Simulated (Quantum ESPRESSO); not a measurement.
# A series of single points on MgS

System: MgS (2 atoms in the cell).
Method: Kohn-Sham DFT of a periodic cell, rev-vdW-DF2, PseudoDojo 0.4.1 SR PBE standard, no spin polarisation (Quantum ESPRESSO 7.5).

The 7 runs differ only in the geometry, by an even scaling of the cell at fixed fractional positions. The structure derives from an entry of the Crystallography Open Database.

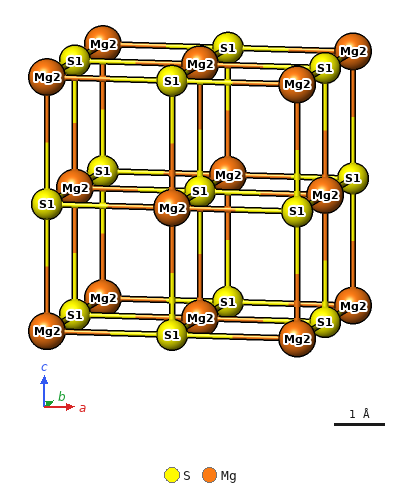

Figure 1. The structure of run 4 (ball-and-stick view of the cell 4 times as large as that of the calculation, set on its symmetry axes, seen slightly off an axis; atoms are numbered from 1 in the order of the input).

### Input of run 4
```
&CONTROL
  calculation = 'scf'
  prefix = 'pwscf'
  outdir = './tmp'
  pseudo_dir = './pseudo'
  tprnfor = .true.
  tstress = .true.
  disk_io = 'nowf'
/
&SYSTEM
  ibrav = 0
  nat = 2
  ntyp = 2
  ecutwfc = 84
  nbnd = 14
  input_dft = 'vdw-df2-b86r'
  occupations = 'smearing'
  smearing = 'fd'
  degauss = 0.00367493
/
&ELECTRONS
  conv_thr = 4d-10
  electron_maxstep = 120
  mixing_beta = 0.5
/
ATOMIC_SPECIES
S     32.0600 S.upf
Mg    24.3050 Mg.upf
CELL_PARAMETERS angstrom
   0.0000000000    2.6016500000    2.6016500000
   2.6016500000    0.0000000000    2.6016500000
   2.6016500000    2.6016500000    0.0000000000
ATOMIC_POSITIONS crystal
S      0.5000000000    0.5000000000    0.5000000000
Mg     0.0000000000    0.0000000000    0.0000000000
K_POINTS automatic
9 9 9 0 0 0
```

Command:
```bash
OMP_NUM_THREADS=1 pw.x -in pw.in > pw.out
```

Lattice vectors (Å) and fractional positions of run 4:
```
   0.000000    2.601650    2.601650
   2.601650    0.000000    2.601650
   2.601650    2.601650    0.000000
S   0.500000  0.500000  0.500000
Mg  0.000000  0.000000  0.000000
```

Run 3 differs from it as follows:
```diff
-   0.0000000000    2.6016500000    2.6016500000
-   2.6016500000    0.0000000000    2.6016500000
-   2.6016500000    2.6016500000    0.0000000000
+   0.0000000000    2.5841887356    2.5841887356
+   2.5841887356    0.0000000000    2.5841887356
+   2.5841887356    2.5841887356    0.0000000000
```

### Results, with one run withheld

| run | volume per atom (Å³) | free energy per atom, from the lowest run given (meV) | pressure (GPa) | gap on the mesh (eV) |
| --- | --- | --- | --- | --- |
| 1 | 16.553 | 19.65 | 5.79 | 3.00 |
| 2 | 16.905 | 9.05 | 3.80 | 2.96 |
| 3 | 17.257 | ? | ? | ? |
| 4 | 17.609 | 0.00 | 0.37 | 2.87 |
| 5 | 17.962 | 0.76 | −1.10 | 2.82 |
| 6 | 18.314 | 4.59 | −2.42 | 2.78 |
| 7 | 18.666 | 11.20 | −3.63 | 2.74 |

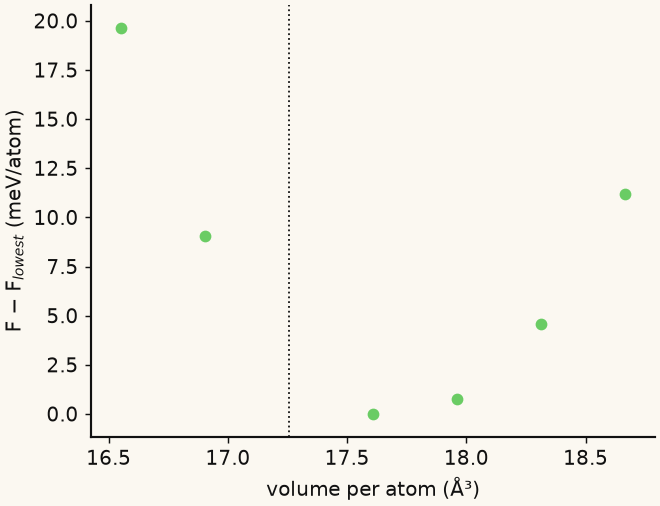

Figure 2. Free energy per atom of the runs given; the dotted line marks run 3.

Estimate the energy of run 3 from the others.

A cubic polynomial in V^(−2/3) (the Birch–Murnaghan form), fitted to the 6 runs given, misses them by under 0.01 meV per atom. With x = V^(−2/3) − 0.14756 Å⁻², it reads F = −0.071947 + 289.54 x + 4.3427e+05 x² + 2.4379e+05 x³ (meV per atom). At run 3 it gives 2.64 meV per atom, and the run itself gives 2.64. The slope of the fit gives a pressure −dF/dV of 2.03 GPa there, and the run prints 2.00 GPa. The fit has its minimum at 17.702 Å³ per atom, where V d²F/dV² gives 75.7 GPa: the bulk modulus at this level, since symmetry fixes the shape and the positions. The gap on the mesh goes, without turning, from 3.00 eV in run 1 to 2.74 eV in run 7; run 3 has 2.91 eV. These are gaps of this functional on this mesh, which can miss the band edges; they aren't the measured gap.

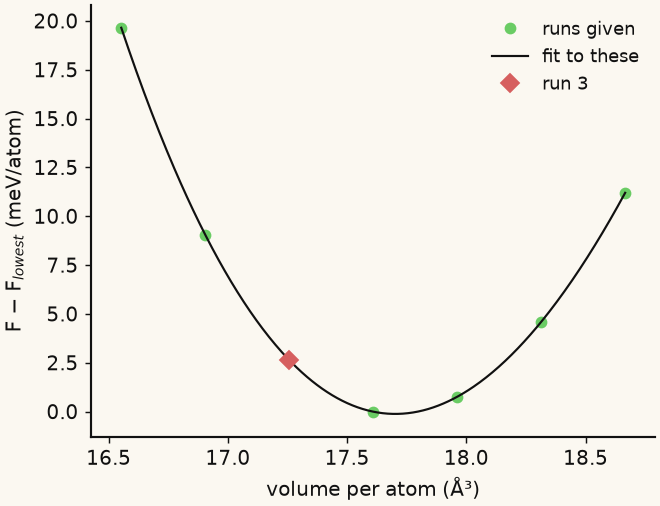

Figure 3. The fit and the withheld run.

### Some lines of the output (run 3)
```
[...]
     unit-cell volume          =     232.9160 (a.u.)^3
     number of k points=    35  Fermi-Dirac smearing, width (Ry)=  0.0037
     total energy              =    -141.06573254 Ry
     total energy              =    -141.08145795 Ry
     total energy              =    -141.08173867 Ry
     total energy              =    -141.08178098 Ry
     total energy              =    -141.08178390 Ry
     total energy              =    -141.08178405 Ry
     total energy              =    -141.08178407 Ry
     the Fermi energy is     7.9972 ev
!    total energy              =    -141.08178407 Ry
     The total energy is F=E-TS. E is the sum of the following terms:
     Computing stress (Cartesian axis) and pressure
          total   stress  (Ry/bohr**3)                   (kbar)     P=       20.00
```

Notes: Also noted for this run: potentials made for another functional. Points of doubt noted for this run: potentials made for another functional.

Time and hardware: 7 timed runs behind this (rev-vdW-DF2 single point; inputs of 2 atoms) took 68 to 78 s of wall time each (median 77 s), on one thread of Arm Neoverse V2. The hosts were shared with other jobs, which can slow a run.
